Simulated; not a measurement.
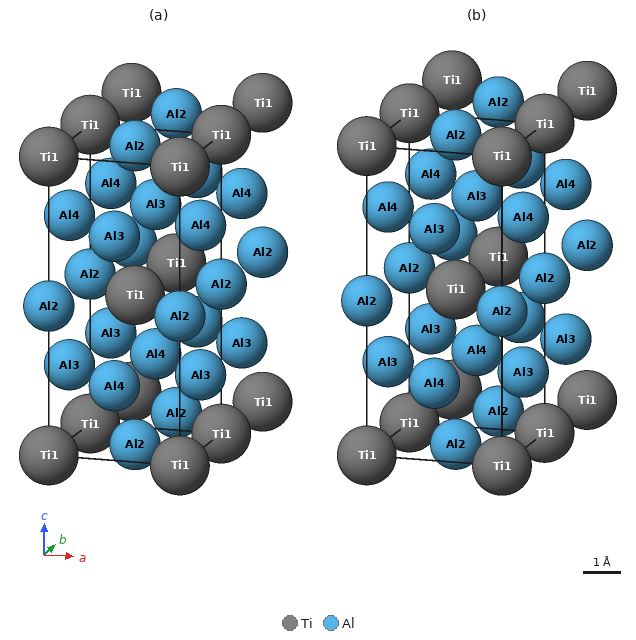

Left: a crystal of TiAl₃ (set up in I4/mmm). Right: the same structure after one change, at the same scale. A spheres-only model of the conventional cell (2 times the calculation's cell), repeated 1 × 2 × 1 with one cell outlined, seen slightly off an axis. Lengths and directions refer to the drawn axes.

Method: DFT PBEsol, scalar-relativistic, plane waves, PAW. Settings: plane-wave cutoff 420 eV; k-point mesh 16 × 16 × 16; occupations gaussian; smearing width 0.1 eV; no spin polarisation.

> What was changed?

The volume is changed by +10.0 %. The cell's shape and the atoms are relaxed at that volume.

> How do the computed properties respond?

Cell: a = b 3.816 → 3.934 Å (+3.1 %), c 8.554 → 8.853 Å (+3.5 %). Volume +10.0 %. No atom moves by more than 0.005 Å relative to the cell. Some distances before and after: Al–Al 2.866 → 2.961 Å, Al–Ti 2.866 → 2.961 Å, Al–Ti 2.698 → 2.781 Å, Al–Al 2.698 → 2.781 Å. The space group stays I4/mmm (No. 139). Energy change: +46.2 meV per atom. The pressure goes from 0.0 to −8.7 GPa.

Wall times with 4 atoms in the input: PBEsol cell relaxation, 50 s on one thread of Intel Xeon Platinum 8488C (Sapphire Rapids); PBEsol fixed-volume relaxation, 98 s on one thread of AMD EPYC 7R43 (Zen 3). Each time covers all that its run computed. The hosts were shared, and the program was a development build.
